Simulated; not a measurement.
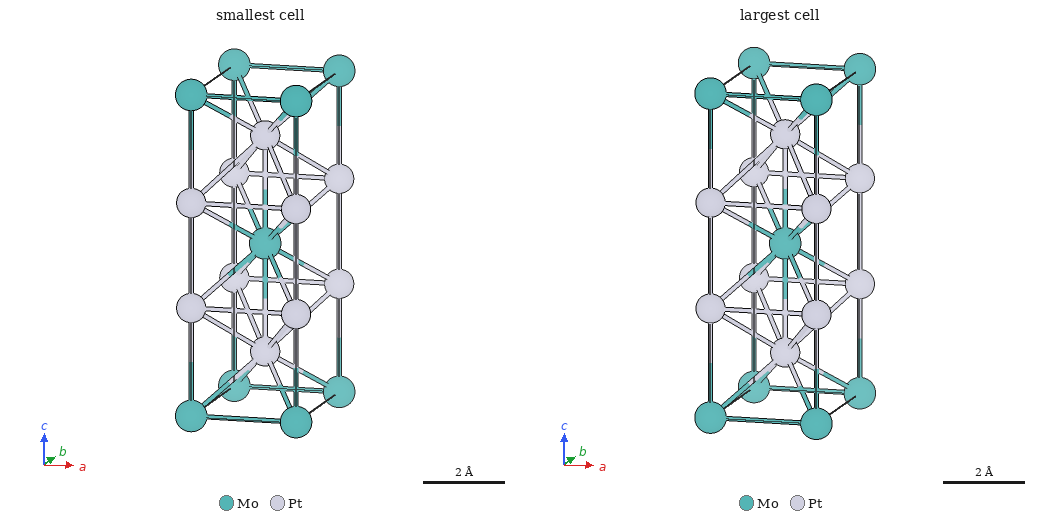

MoPt₂, space group Immm (No. 71), relaxed (cell and atoms, zero pressure) with four choices of dispersion term on top of PBEsol; the smallest and the largest of the relaxed conventional cells are drawn to one scale (sticks follow a distance rule). The start was a structure as deposited in the Crystallography Open Database.

Alike in all runs: unnamed code; functional PBEsol; potentials built-in PAW; cutoff 420 eV; k mesh 12 × 12 × 12 on the run's cell of 3 atoms; occupations fermi-dirac, width 0.05 eV; no spin polarisation; no spin-orbit coupling. All runs are metallic.

| level | volume (Å³/atom) | a (Å) | b (Å) | c (Å) |
| --- | --- | --- | --- | --- |
| D3(BJ)-ATM | 14.59 | 2.733 | 3.900 | 8.211 |
| none | 14.87 | 2.752 | 3.923 | 8.265 |
| D3(BJ) | ? | ? | ? | ? |
| D4 | 14.67 | 2.738 | 3.907 | 8.226 |

**Fill in the row of D3(BJ).**

Volume 14.48 Å³/atom; a 2.726 Å; b 3.891 Å; c 8.191 Å. That is the smallest volume of all.

**Order the levels by the relaxed volume, smallest first.**

D3(BJ) (14.48 Å³/atom), D3(BJ)-ATM (14.59 Å³/atom), D4 (14.67 Å³/atom), none (14.87 Å³/atom). Rows within a few tenths of a per cent can't be told apart.

Caveat: the plane-wave basis is chosen anew once the cell has moved, so the energies of steps on either side of that aren't comparable; pairwise dispersion terms can overbind metals strongly; spin-orbit coupling is left out, which matters for Pt, if less for volumes and forces than for levels.

Run times: 4 timed runs behind this (inputs of 3 atoms) took 51 to 76 s of wall time each, on 2 threads of AMD EPYC 7R43 (Zen 3). Of these: PBEsol+D3(BJ) cell relaxation, 51 s; PBEsol+D4 cell relaxation, 58 s; PBEsol cell relaxation, 74 s. Launch command: `dft run input.yaml --threads 2 --pin off --max-ram 5632MiB --backend cpu --events-out ev --progress --plain --runs-dir out`. This isn't a like-for-like benchmark. The hosts were shared, and the program was a development build.
